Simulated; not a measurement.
The cell of RbBiS₂ (R-3m). Source of the atomic positions: the input geometry of an electronic-structure calculation (not necessarily at equilibrium).

```cif
data_structure
_symmetry_space_group_name_H-M 'R-3m:H'
_symmetry_Int_Tables_number 166
_cell_length_a 4.1555
_cell_length_b 4.1555
_cell_length_c 23.1416
_cell_angle_alpha 90.000
_cell_angle_beta 90.000
_cell_angle_gamma 120.000
_cell_volume 346.07
loop_
_atom_site_label
_atom_site_type_symbol
_atom_site_symmetry_multiplicity
_atom_site_Wyckoff_symbol
_atom_site_fract_x
_atom_site_fract_y
_atom_site_fract_z
_atom_site_occupancy
Rb1 Rb 3 b 0.33333 0.66667 0.16667 1
Bi1 Bi 3 a 0.00000 0.00000 0.00000 1
S1 S 6 c 0.66667 0.33333 0.06718 1
```

At each point the valence sum V of a Rb+ ion is computed from the anions within 5 Å (s = exp((R0 − d)/b), R0 fitted to published crystal structures with b = 0.37 Å; R0: Rb+–S 2.682 Å). Points too close to the other cations are excluded (2.8 Å from Bi). The other Rb+ ions are ignored. This is an empirical screen for pathways, not an energy calculation.

Q: Along which directions could Rb+ move by this screen (counting the regions that come within 0.6 Å of a Rb site)?

A: No path opens below 0.7 v.u. These are grid estimates, good to about 0.1 v.u.

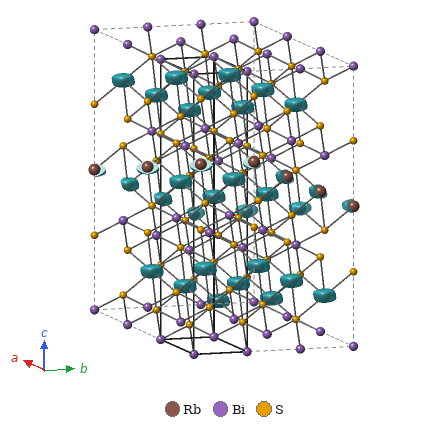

Bond-valence mismatch map for Rb+ in RbBiS$_{2}$ (R-3m, No. 166): the teal surface encloses the points where |V − 1| < 0.6 v.u. (3×3×1 cells, view from a free direction). Pale faces close the region where the drawn box cuts it.

Q: What is the valence sum at the Rb sites themselves?

A: 1.06 v.u., against the formal 1.

The PBEsol single point behind this (16 atoms in its input) took 5.2 s on 4 threads (processor not recorded). The command was `dft run input.yaml --threads 4 --pin off --max-ram 5120MiB --backend cpu --events-out ev --progress --plain --runs-dir out`. The program was a development build.
